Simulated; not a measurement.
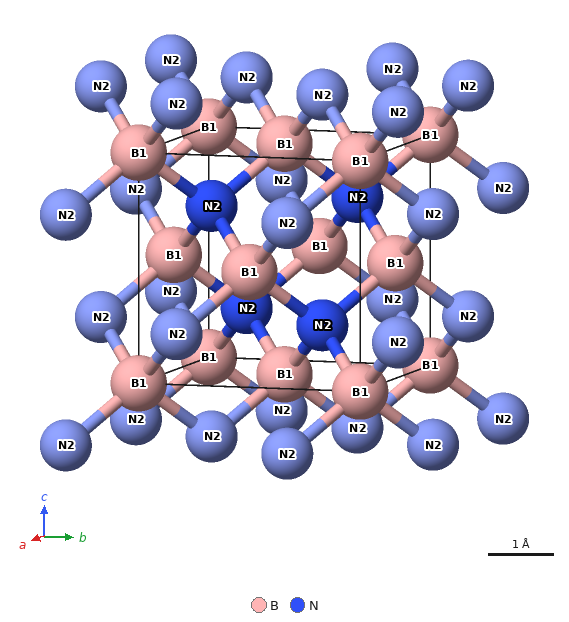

Fig. 1: The structure (ball-and-stick view of the cell 4 times as large as that of the calculation, set on its symmetry axes, seen slightly off an axis; neighbours outside the cell are drawn fainter; atoms are numbered from 1 in the order of the input). Near neighbours in the crystal (not all of them lie inside the picture): B has 4 N at 1.56 Å; N has 4 B at 1.56 Å.

Phonon calculation of BN

BN (F-43m, 2 atoms in the cell), computed with DFT PBE, scalar-relativistic, plane waves, PAW, no spin polarisation.

The structure derives from a Materials Project entry. It belongs to a series of runs on one base structure; here: zone-centre phonons at 4 GPa. Figures and captions count atoms from 1; the log counts them from 0 in places.

The program's output:
```
Engine: dft, aarch64-unknown-linux-gnu
Pseudopotentials: kind: paw
Pseudopotential: B, paw, valence charge 3, recommended cutoff 420 eV (normal), B.paw
Pseudopotential: N, paw, valence charge 5, recommended cutoff 420 eV (normal), N.paw
Functional definition: PBE
  parameter kappa = 0.804
  parameter beta = 0.06672455060314922
  exchange = pbe_x(kappa = kappa, mu = beta*pi^2/3)
  correlation = pbe_c(beta = beta)
Crystal: 2 atoms, lattice volume = 11.781 Å³
Basis set: ecut = 420 eV, 259 PW (Γ), exchange–correlation on 36×36×36 points (8 copies of the dense FFT grid, shifted against one another)
Bands: 8, of which v1, the nominal top of the filled ones, is band 4 counted from 1 (3 counted from 0)
Symmetry: 24 space group operations
k-points: 280 of 1728 (irreducible under 4 space group operations, time reversal used)
Non-local potential: B, projectors of the file, l = 0: 2, l = 1: 2, l = 2: 1
Non-local potential: N, projectors of the file, l = 0: 2, l = 1: 2, l = 2: 1
PAW form: soft (Blöchl's): semilocal exchange-correlation on the pseudo side does not see the compensation charge
PAW one-centre angular grid: B, 110 points (default); XC on 64 Gauss nodes
PAW one-centre angular grid: N, 110 points (default); XC on 64 Gauss nodes
Initial density: superposition of atomic densities (neutral atoms: chi_scale 0, normalization atom), corrected by the library's trained network
Initial wavefunctions: pseudopotential atomic-orbital guess
Functional: x = pbe(κ = 0.804, μ = 0.2195149727645171), c = pbe(β = 0.06672455060314922)
SCF iter   1: F=—  HF=-542.274195 eV  |F-HF|=—  |Δ(HF+E_count)|=         —  Δρ=1.54e-3  dr2=1.36e-4  ethr=1.77e-3  ⟨swp⟩=3.9  Hψ=12702  notcnv=0  defer=446
preconditioner: auto → none  [insulator: Δε(μ)=4.477 eV  Ē_g=20.048 eV  n_scr=0 (ndim 8)  ℏωp=30.6 eV  f_vac=0.000  ε∞_Penn≈3.3]
SCF iter   2: F=—  HF=-542.274319 eV  |F-HF|=—  |Δ(HF+E_count)|=   1.25e-4  Δρ=8.19e-4  dr2=2.20e-5  ethr=1.70e-6  ⟨swp⟩=2.1  Hψ=6119  notcnv=0  defer=524
SCF iter   3: F=—  HF=-542.274366 eV  |F-HF|=—  |Δ(HF+E_count)|=   4.69e-5  Δρ=3.52e-4  dr2=5.39e-6  ethr=2.75e-7  ⟨swp⟩=2.3  Hψ=3331  notcnv=0  defer=242
SCF iter   4: F=—  HF=-542.274380 eV  |F-HF|=—  |Δ(HF+E_count)|=   1.41e-5  Δρ=2.22e-5  dr2=1.64e-8  ethr=6.74e-8  ⟨swp⟩=2.2  Hψ=3234  notcnv=0
SCF iter   5: F=—  HF=-542.274381 eV  |F-HF|=—  |Δ(HF+E_count)|=   1.32e-7  Δρ=7.26e-6  dr2=1.52e-9  ethr=2.05e-10  ⟨swp⟩=2.4  Hψ=3091  notcnv=0
SCF iter   6: F=-542.274381 eV  HF=-542.274381 eV  |F-HF|=7.50e-12  |Δ(HF+E_count)|=   4.11e-9  Δρ=7.11e-7  dr2=2.24e-11  ethr=1.25e-12  ⟨swp⟩=5.1  Hψ=13047  notcnv=0
SCF 1 converged in 6 iterations: F = -542.274381 eV  dr2 = 2.24e-11
  greatest PAW one-centre occupation: 0.787 electrons in one spin orbital (limit 2), on the N atom at site 1 (counted from 0), in its partial waves of l = 0
NSCF: frozen V_eff on 1 k-points
DFPT response loops at Γ: preconditioner auto → none (the input reference at scf.mixing.eps_inf says where Resta's filter doesn't serve); β = 0.50; Broyden in place of MSR1
SCF converged after 6 iterations
Free energy (F): -542.274381 eV
Harris-Foulkes:  -542.274381 eV  (|F-HF|=7.50e-12)
Internal energy: -542.274381 eV  (E = F + TS)
E sigma→0 (E₀):  -542.274381 eV
Fermi energy:    11.220347 eV
--- Per-component energies (eV) ---
  E_band       = 26.667395
  E_kinetic    = 185.767174
  E_local      = -175.051829  (includes V_loc(G=0)·N_el)
  E_nonlocal   = 56.606628
  E_hartree    = 49.042811
  E_xc         = -93.484385
  E_vxc        = -116.280000  (∫ρ·V_xc dr)
  E_paw        = -206.467606  (= ΣΔE_a)
  E_vpaw       = -22.460312  (= ΣTr[D̂ρ^β])
  E_aug_tail   = 0.000104  (compensation charges beyond the density's cutoff)
  E_ewald      = -358.687277
  E_smearing   = -0.000000  (= −TS)
  E_closure    = 0.000000  (closes the sum)
  Σ components = -542.274381   (vs F -542.274381, Δ=0.00e0)
--- Band table (eV; the first three rows and the last of 280) ---
  k-point 0: bands = ["-9.0401", "11.2203", "11.2203", "11.2203", "20.0634", "20.0634", "20.0634", "21.5833"]
  k-point 1: bands = ["-8.8706", "10.3085", "11.0399", "11.0399", "20.2720", "20.3379", "20.3379", "22.1490"]
  k-point 2: bands = ["-8.3685", "8.2051", "10.5995", "10.5995", "20.5863", "20.9755", "20.9755", "23.4809"]
  k-point 279: bands = ["-3.1271", "3.6231", "4.2382", "4.7005", "20.8369", "24.5464", "25.7473", "25.9180"]
--- Phonons (Γ-DFPT): 2 representative perturbations + reference, on 280 of 1728 k-points (Σ response iterations 6) ---
  k mesh reduced under 4 symmetry operations, with k and −k counted as one. Each operation leaves every solved perturbation unchanged. A smaller set is not considered because the run solves the response to a homogeneous field
  ASR residual: 2.421e-4 → 0.000e0 eV/Å²; symmetrization residual: 1.020e-6 eV/Å²
  ASR residual per site (eV/Å²): 4.05e-5 2.42e-4
  Γ frequencies (cm⁻¹): 0.00 0.00 0.00 1040.05 1040.05 1040.05
  ε∞ (high-frequency dielectric tensor):
        4.603417     0.000000     0.000000
       -0.000000     4.603417    -0.000000
        0.000000     0.000000     4.603417
  ε⁰ (static dielectric tensor: ions relaxed, cell fixed):
        6.910583     0.000000     0.000000
       -0.000000     6.910583     0.000000
        0.000000     0.000000     6.910583
  ε⁰ − ε∞ (ionic part):
        2.307166    -0.000000     0.000000
       -0.000000     2.307166     0.000000
        0.000000     0.000000     2.307166
  softest optical mode at Γ: 1040.05 cm⁻¹; the repairs (sum rule, projections) moved no ω² at Γ by more than (2.20 cm⁻¹)²
  Born effective charges Z* (e; rows j = field, columns β = displacement):
    site 0:
         1.90930   -0.00000    0.00000
         0.00000    1.90930   -0.00000
         0.00000   -0.00000    1.90930
    site 1:
        -1.90930    0.00000   -0.00000
        -0.00000   -1.90930    0.00000
        -0.00000    0.00000   -1.90930
  Z* charge neutrality: 6.312e-6 e pre-enforcement
  k-mesh period / interband length: 30.6 Å / 1.30 Å = 23.66 at k = (0.0000, 0.0000, 0.0000), direct gap 8.843 eV — 14 or more, which is no proof of convergence
  optical modes at Γ without the LO–TO term, one row a degenerate level:
      ω (cm⁻¹)  modes    IR ((D/Å)²/amu)
       1040.05      3            41.3533
  optical modes at Γ + LO–TO along q̂ = [1.0000, 0.0000, 0.0000]:
      ω (cm⁻¹)  modes    IR ((D/Å)²/amu)
       1040.05      2            27.5689
       1274.29      1            13.7844
  optical modes at Γ + LO–TO along q̂ = [0.0000, 1.0000, 0.0000]:
      ω (cm⁻¹)  modes    IR ((D/Å)²/amu)
       1040.05      2            27.5689
       1274.29      1            13.7844
  optical modes at Γ + LO–TO along q̂ = [0.0000, 0.0000, 1.0000]:
      ω (cm⁻¹)  modes    IR ((D/Å)²/amu)
       1040.05      2            27.5689
       1274.29      1            13.7844
```

File optical_modes.tsv:
```
# format = dft-optical-modes/1
# cell_volume_ang3 = 1.1780539895526095e1
# eps_inf = 4.603417481521162e0 3.2869204384208823e-32 8.217301096052206e-33 -3.389636702121535e-32 4.603417481521162e0 -1.6434602192104412e-32 1.6434602192104412e-32 1.5407439555097887e-32 4.603417481521162e0
# One row of degenerate optical modes each, rigid motions of the cell and of its bodies left out; wavenumber_inv_cm is that of the modes' mean omega^2, negative where that is. nan stands for what is not given.
# A row whose q is 0 0 0 is without the LO-TO term; the others hold that term of the approach to the zone centre along q, a Cartesian unit vector.
# oscillator_strength: the sum of Re conj(p) p^T over the row's modes, p that of Z* e/sqrt(mass) over the atoms, about the cell's centre of mass, e the mode's unit eigenvector; ir_intensity: its trace, 23.0708 in its unit to 1 in that of the other. The rows at q 0 0 0 hold the undamped dielectric function at nu cm^-1, of a cell of V A^3: eps_inf + (4.92064e7/V) sum oscillator_strength/(nu_row |nu_row| - nu^2). That is of the vibrations: a cell of net charge Q e and mass M amu holds -(4.92064e7/V) Q^2/(M nu^2) besides, of its free fall, and where the turns of a body are left out the sum lacks their strength.
# q_x	q_y	q_z	wavenumber_inv_cm	degeneracy	ir_intensity[(D/angstrom)^2/amu]	oscillator_strength_xx[e^2/amu]	oscillator_strength_xy[e^2/amu]	oscillator_strength_xz[e^2/amu]	oscillator_strength_yy[e^2/amu]	oscillator_strength_yz[e^2/amu]	oscillator_strength_zz[e^2/amu]
0e0	0e0	0e0	1.040045337275462e3	3	4.135330101835235e1	5.974846257897621e-1	-2.250037985376821e-33	1.9446756873613973e-32	5.974846257897622e-1	1.6653345369377348e-16	5.974846257897619e-1
1e0	0e0	0e0	1.0400453372754616e3	2	2.7568867345568226e1	2.1810120471792757e-64	-6.58939695717498e-33	9.321585939418268e-33	5.974846257897618e-1	-5.551115123125783e-17	5.974846257897619e-1
1e0	0e0	0e0	1.2742934307369587e3	1	1.3784433672784118e1	5.974846257897621e-1	4.339358971798159e-33	1.0125170934195706e-32	3.151551600383929e-65	7.353620400895835e-65	1.715844760209028e-64
0e0	1e0	0e0	1.040045337275462e3	2	2.7568867345568226e1	5.974846257897621e-1	4.3393589717981605e-33	1.944675687361397e-32	7.364566605564832e-33	6.633411884113394e-17	5.974846257897618e-1
0e0	1e0	0e0	1.2742934307369587e3	1	1.3784433672784111e1	7.267158079897647e-65	-6.589396957174981e-33	1.7163735792564347e-48	5.974846257897618e-1	-1.5562984479191585e-16	4.053769343092418e-32
0e0	0e0	1e0	1.040045337275462e3	2	2.7568867345568226e1	5.974846257897621e-1	-2.2500379853768203e-33	1.0125170934195707e-32	5.974846257897618e-1	-8.529364899221074e-17	1.2176056494826572e-32
0e0	0e0	1e0	1.2742934307369587e3	1	1.3784433672784111e1	1.4542962391895105e-64	1.0349039335964278e-48	9.321585939418263e-33	7.364566605564832e-33	6.633411884113394e-17	5.974846257897618e-1
```

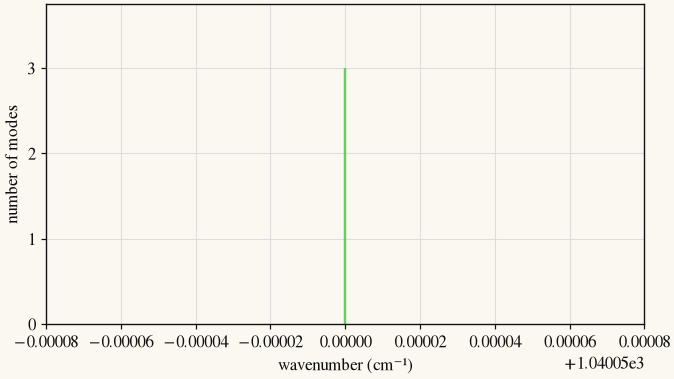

Fig. 2: Optical phonons at the zone centre (no LO–TO term); neighbouring modes closer than 3 cm⁻¹ are counted in one stick. 3 modes from 1040 to 1040 cm⁻¹, none imaginary.

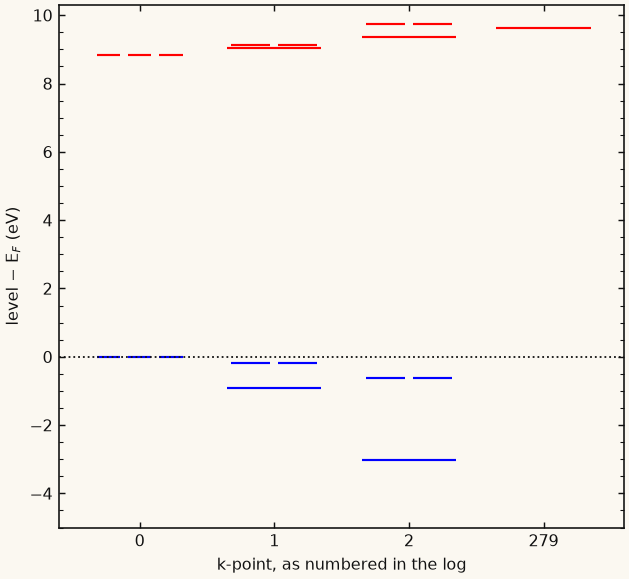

Fig. 3: Kohn–Sham levels near the Fermi level (dotted) at the few k-points that the log prints; levels within 0.02 eV of each other stand side by side. Among these points the highest filled and lowest empty levels are 8.84 eV apart; the gap on the full mesh, 4.47 eV, has an edge at a point that isn't printed.

This output came from the following input.

The input:
```yaml
crystal:
  lattice:
    - [0.0, 1.805974995, 1.805974995]
    - [1.805974995, 0.0, 1.805974995]
    - [1.805974995, 1.805974995, 0.0]
  atoms:
    - { symbol: B, position: [0.0, 0.0, 0.0] }
    - { symbol: "N", position: [0.75, 0.75, 0.75] }
basis:
  ecutwfc: 420
kpoints:
  mp_grid: { grid: [12, 12, 12] }
hamiltonian:
  xc: pbe
scf:
  occupations: { method: fixed }
output:
  eigenvalues: true
phonons:
  method: dfpt
  dielectric: true
  rigid_motions: translations
  eigenvectors: true
```

Run as:
```bash
dft run input.yaml --threads 1 --pin off --max-ram 3072MiB --backend cpu --events-out ev --progress --plain --runs-dir out
```

Key numbers:

| quantity | value |
| --- | --- |
| outcome | converged |
| space group (tolerance 0.01 Å) | F-43m (216) |
| electrons treated | 8 |
| free energy | −542.2744 eV |
| Fermi energy | 11.220 eV |
| gap on the k-point mesh | 4.47 eV |
| ε∞ (xx, yy, zz) | 4.60, 4.60, 4.60 |
| Born charges (mean of the diagonal) | B1 (1.91 e); N2 (−1.91 e) |
| hardware | 1 thread of Arm Neoverse V2, 112 GiB of memory available, shared host |
| wall time | 10 s |
| peak memory | 0.36 GiB |
